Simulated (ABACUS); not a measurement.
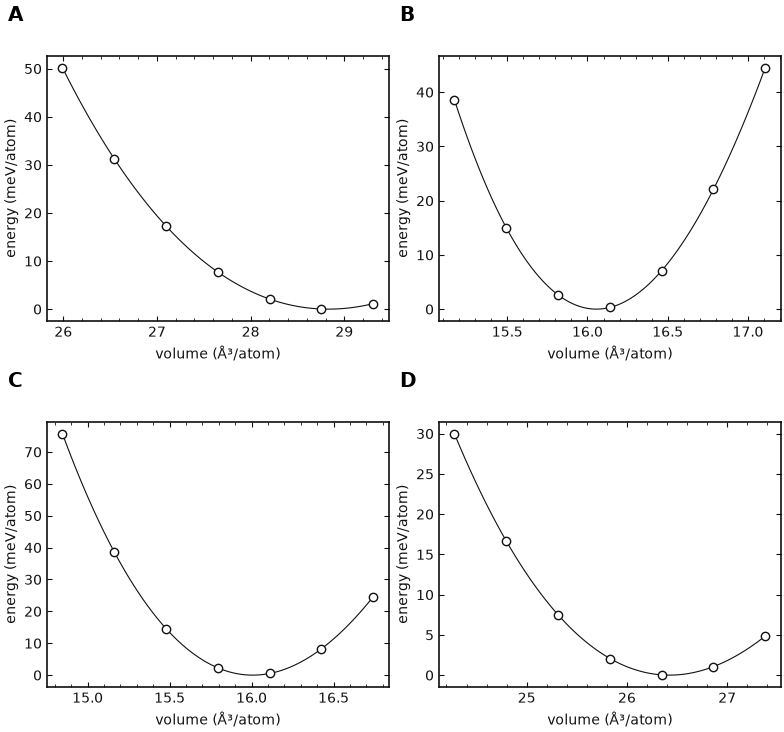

Each panel shows the energy against volume for one of these solids: CaSe, Fm-3m (No. 225); NbRu, Pm-3m (No. 221); Sn, I4_1/amd (No. 141); TaRu, P4/mmm (No. 123).

Method: DFT in plane waves or numerical atomic orbitals with pseudopotentials, no spin polarisation; energies at scaled volumes of the given cell, shape and fractions fixed, counted from the fit's minimum, third-order Birch-Murnaghan fit (ABACUS 3.10.1). Level: PBE.

Match the panels to the solids.

A is Sn (energy from 0.03 meV/atom to 50.20 meV/atom, V0 28.83 Å³/atom, B0 47.3 GPa); B is NbRu (energy from 0.34 meV/atom to 44.48 meV/atom, V0 16.06 Å³/atom, B0 230 GPa); C is TaRu (energy from 0.52 meV/atom to 75.69 meV/atom, V0 16.01 Å³/atom, B0 253 GPa); D is CaSe (energy from 0.03 meV/atom to 29.99 meV/atom, V0 26.42 Å³/atom, B0 47.8 GPa).

For NbRu, limits of the calculation: home made orbitals.

For Sn, limits of the calculation: home made orbitals; the atomic fractions, and in a volume scan the shape, are frozen while scaling, which makes layered, chain and framework solids too stiff.

For TaRu, limits of the calculation: the atomic fractions, and in a volume scan the shape, are frozen while scaling, which makes layered, chain and framework solids too stiff.

Cost: 32 timed runs behind this (PBE equation of state; inputs of 2 atoms) took 3.9 s to 1.9 min of wall time each (median 9.7 s), on 4 MPI ranks of Intel Xeon 6975P-C (Granite Rapids) or Intel Xeon Platinum 8259CL (Skylake/Cascade Lake). Launch command: `OMP_NUM_THREADS=1 mpirun -np 4 abacus > log`. The hosts were shared, so the times are rough.
